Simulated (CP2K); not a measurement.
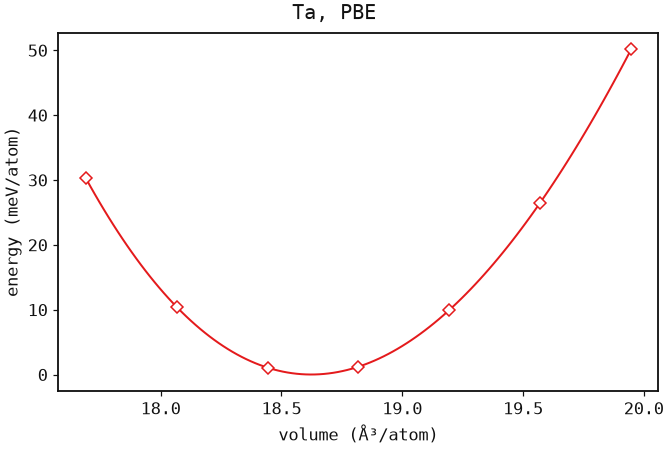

The figure shows the energy against volume for Ta, space group P6_3/mmc (No. 194).

The given structure:
```yaml
crystal:
  lattice:
    - [2.90037, 0.00000, 0.00000]
    - [-1.45019, 2.51180, 0.00000]
    - [0.00000, 0.00000, 5.16627]
  atoms:
    - { symbol: Ta, position: [0.33333, 0.66667, 0.25000] }
    - { symbol: Ta, position: [0.66667, 0.33333, 0.75000] }
```

Method: DFT in Gaussian orbitals with a plane-wave density, no spin polarisation; energies at scaled volumes of the given cell, shape and fractions fixed, counted from the fit's minimum, third-order Birch-Murnaghan fit (CP2K 2026.2). Level: PBE.

k mesh 11×11×5; occupations Fermi–Dirac; smearing width 0.05 eV; potentials GTH PBE with UZH TZVP basis; density cutoff 6123 eV; program settings ngrids 4, basis sets Ta TZVP-MOLOPT-PBE-GTH-q13, cutoff ry 450 Ry, rel cutoff ry 60 Ry.

From this curve and the settings, what does the calculation give for the pressure at the same points?

The pressure falls from 10.84 GPa at volume 17.69 Å³/atom to −11.47 GPa at 19.95 Å³/atom, and changes sign near 18.63 Å³/atom.

```json
{"volume (Å³/atom)": "17.69", "pressure (GPa)": "10.84"}
{"volume (Å³/atom)": "18.07", "pressure (GPa)": "6.15"}
{"volume (Å³/atom)": "18.44", "pressure (GPa)": "1.90"}
{"volume (Å³/atom)": "18.82", "pressure (GPa)": "-1.95"}
{"volume (Å³/atom)": "19.19", "pressure (GPa)": "-5.44"}
{"volume (Å³/atom)": "19.57", "pressure (GPa)": "-8.60"}
{"volume (Å³/atom)": "19.95", "pressure (GPa)": "-11.47"}
```

Keep in mind: the atomic fractions, and in a volume scan the shape, are frozen while scaling, which makes layered, chain and framework solids too stiff.

Timing: a run of the PBE equation of state behind this (2 atoms in its input) took 12 min of wall time on one thread of AMD EPYC 7R13 (Zen 3). The host was shared with other jobs, which can slow a run.
